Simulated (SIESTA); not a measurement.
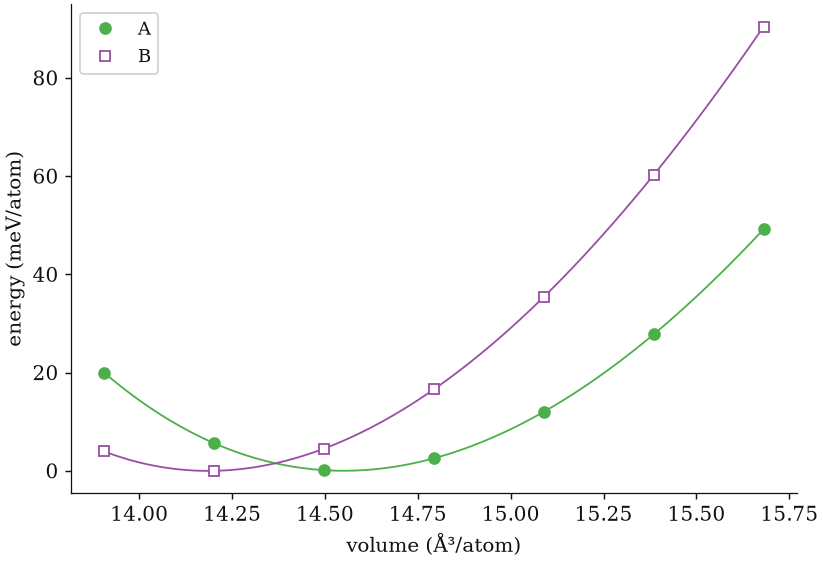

The figure shows the energy against volume, with one curve for each functional, for HfN (space group F-43m). The labels are replaced by letters. In alphabetical order the cases are: LDA; PBEsol.

Method: DFT in numerical atomic orbitals with pseudopotentials, no spin polarisation; energies at scaled volumes of the given cell, shape and fractions fixed, counted from the fit's minimum, third-order Birch-Murnaghan fit (SIESTA 5.4.2). All runs: no spin polarisation.

| setting | value |
| --- | --- |
| k mesh | 9×9×9 |
| occupations | Fermi–Dirac |
| smearing width | 0.05 eV |
| potentials | PseudoDojo 0.4 standard, converted to PSML, two zetas on semicore shells |

Which letter stands for which functional?

A: PBEsol; B: LDA.

Note: mulliken charges mean little with such far-reaching orbitals; short basis over semicore shells.

Time and hardware: 16 timed runs behind this (inputs of 2 atoms) took 37 s to 4.5 min of wall time each (median 38 s), on one thread of Intel Xeon 6975P-C (Granite Rapids). The hosts were shared, so the times are rough.
